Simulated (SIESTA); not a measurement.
# Li₂O: 7 runs along one coordinate

System: Li₂O (Fm-3m, 3 atoms in the cell).
Method: Kohn-Sham DFT of a periodic cell, PBEsol, PseudoDojo 0.4 standard, converted to PSML, no spin polarisation (SIESTA 5.4.2).

The 7 runs differ only in the geometry, by an even scaling of the cell at fixed fractional positions. The structure derives from a Materials Project entry.

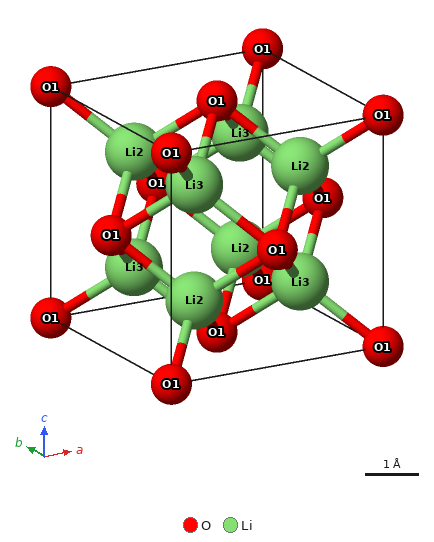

Figure 1. The structure of run 4 (ball-and-stick view of the cell 4 times as large as that of the calculation, set on its symmetry axes, seen at an oblique angle; atoms are numbered from 1 in the order of the input). An atom can appear more than once, as a periodic image.

### Input of run 4
```
SystemName                      Li2O
SystemLabel                     Li2O
NumberOfSpecies                 2
NumberOfAtoms                   3
%block ChemicalSpeciesLabel
  1   8 O
  2   3 Li
%endblock ChemicalSpeciesLabel

LatticeConstant                 1.0 Ang
%block LatticeVectors
     0.0000000000     2.3268543819     2.3268543819
     2.3268543819     0.0000000000     2.3268543819
     2.3268543819     2.3268543819     0.0000000000
%endblock LatticeVectors
AtomicCoordinatesFormat         Fractional
%block AtomicCoordinatesAndAtomicSpecies
     0.0000000000     0.0000000000     0.0000000000  1  O
     0.2500000000     0.2500000000     0.2500000000  2  Li
     0.7500000000     0.7500000000     0.7500000000  2  Li
%endblock AtomicCoordinatesAndAtomicSpecies

%block kgrid.MonkhorstPack
   10   0   0  0.0
    0  10   0  0.0
    0   0  10  0.0
%endblock kgrid.MonkhorstPack
XC.Functional                   GGA
XC.Authors                      PBEsol
PAO.BasisSize                   DZP
PAO.EnergyShift                 0.003 Ry
Mesh.Cutoff                     800 Ry
OccupationFunction              FD
ElectronicTemperature           0.05 eV
MaxSCFIterations                120
SCF.MustConverge                false
SCF.Mixer.Method                Pulay
SCF.Mixer.Weight                0.25
SCF.Mixer.History               8
SCF.DM.Tolerance                5.0e-05
SCF.H.Tolerance                 1.0e-03 eV
WriteForces                     true
Charge.Mulliken                 end
%block PAO.PolarizationScheme
  Li non-perturbative
%endblock PAO.PolarizationScheme
%block PAO.Basis
  Li 3
  n=1 0 2
    2.788 0.000
  n=2 0 2
    9.500 0.000
  n=2 1 1
    9.500
%endblock PAO.Basis
```

Command:
```bash
siesta < Li2O.fdf > Li2O.out 2>&1
```

Lattice vectors (Å) and fractional positions of run 4:
```
   0.000000    2.326854    2.326854
   2.326854    0.000000    2.326854
   2.326854    2.326854    0.000000
O   0.000000  0.000000  0.000000
Li  0.250000  0.250000  0.250000
Li  0.750000  0.750000  0.750000
```

Run 5 differs from it as follows:
```diff
-     0.0000000000     2.3268543819     2.3268543819
-     2.3268543819     0.0000000000     2.3268543819
-     2.3268543819     2.3268543819     0.0000000000
+     0.0000000000     2.3422644627     2.3422644627
+     2.3422644627     0.0000000000     2.3422644627
+     2.3422644627     2.3422644627     0.0000000000
```

### Results, with one run withheld

| run | volume per atom (Å³) | free energy per atom, from the lowest run given (meV) | pressure (GPa) | gap on the mesh (eV) |
| --- | --- | --- | --- | --- |
| 1 | 7.895 | 1.80 | 2.66 | 5.05 |
| 2 | 8.063 | 0.00 | 0.80 | 5.01 |
| 3 | 8.231 | 0.06 | −0.84 | 4.98 |
| 4 | 8.399 | 1.71 | −2.27 | 4.95 |
| 5 | 8.567 | ? | ? | ? |
| 6 | 8.735 | 9.31 | −4.91 | 4.71 |
| 7 | 8.903 | 15.09 | −6.08 | 4.58 |

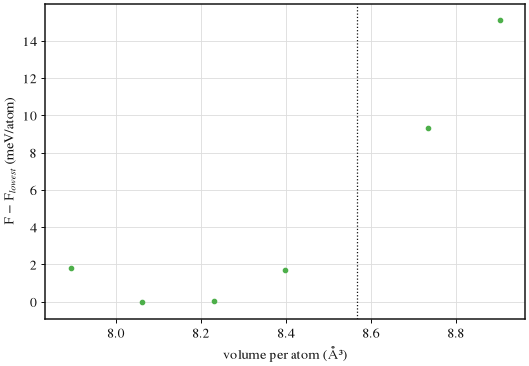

Figure 2. Free energy per atom of the runs given; the dotted line marks run 5.

What should run 5 give?

A cubic polynomial in V^(−2/3) (the Birch–Murnaghan form), fitted to the 6 runs given, misses them by at most 0.03 meV per atom. With x = V^(−2/3) − 0.24280 Å⁻², it reads F = 1.1554 − 630.54 x + 75101 x² − 1.0024e+05 x³ (meV per atom). At run 5 it gives 4.83 meV per atom, and the run itself gives 4.82. The slope of the fit gives a pressure −dF/dV of −3.66 GPa there, and the run prints −3.65 GPa. The fit has its minimum at 8.145 Å³ per atom, where V d²F/dV² gives 78.8 GPa: the bulk modulus at this level, since symmetry fixes the shape and the positions. The gap on the mesh goes, without turning, from 5.05 eV in run 1 to 4.58 eV in run 7; run 5 has 4.85 eV. These are gaps of this functional on this mesh, which can miss the band edges; they aren't the measured gap.

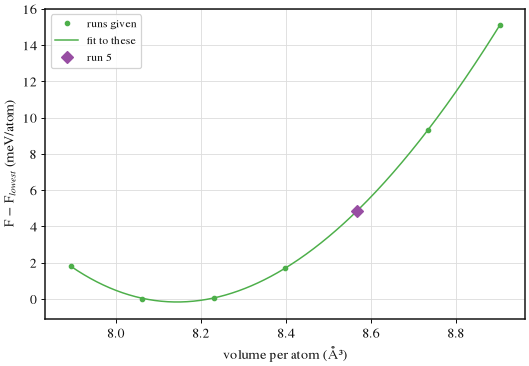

Figure 3. The fit and the withheld run.

### Some lines of the output (run 5)
```
[...]
outcell: Cell volume (Ang**3)        :     25.7003
stepf: Fermi-Dirac step function
siesta: Etot    =      -839.014119
siesta: FreeEng =      -839.014119
        iscf     Eharris(eV)        E_KS(eV)     FreeEng(eV)     dDmax    Ef(eV) dHmax(eV)
siesta: E_KS(eV) =             -841.0115
siesta: E_KS - E_eggbox =      -841.0115
siesta: Etot    =      -841.011483
siesta: FreeEng =      -841.011483
siesta:         Fermi =      -9.802498
siesta: Cell volume =         25.700276 Ang**3
    Orbital volume contribution        =           3.524104 eV
```

Notes: Points of doubt noted for this run: mulliken charges of long orbitals. With a small basis of atomic orbitals these values can differ much from converged plane-wave results.

Run times: 7 timed runs behind this (PBEsol single point; inputs of 3 atoms) took 88 s to 2.1 min of wall time each (median 1.8 min), on one thread of Intel Xeon Platinum 8375C (Ice Lake). The hosts were shared with other jobs, which can slow a run.
